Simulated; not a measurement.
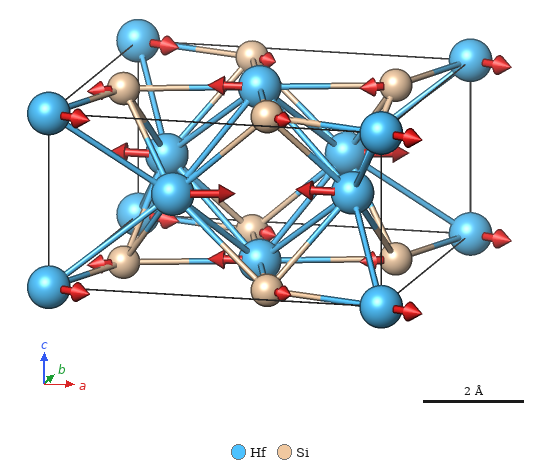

One vibrational mode of a crystal of Hf3Si2 at the zone centre. The red arrows give the relative displacements of the atoms. A ball-and-stick model of the cell of the calculation, seen slightly off an axis.

Theory: DFT LDA, scalar-relativistic, plane waves, PAW. Settings: plane-wave cutoff 420 eV; k-point mesh 6 × 6 × 10; occupations fermi dirac; smearing width 0.15 eV; no spin polarisation.

The frequencies depend somewhat on the k-mesh and the smearing.

Q: What mode is this, and where does it lie in the spectrum?

A: This is the E_u mode (doubly degenerate; one member of the set is drawn) at 3.68 THz, optical level 5 of 18, counted from below (close levels taken together), infrared-active by symmetry. The kinetic energy is shared as Hf 97 %, Si 3 %. In this calculation the crystal has no gap, so free carriers would screen its infrared response.

Time and hardware: the LDA phonon run behind this took 9.4 min (wall time) on 4 threads of virtual AMD Turin (Zen 5), with a peak memory of 6 GiB. The host was shared with other jobs. The program was a development build.
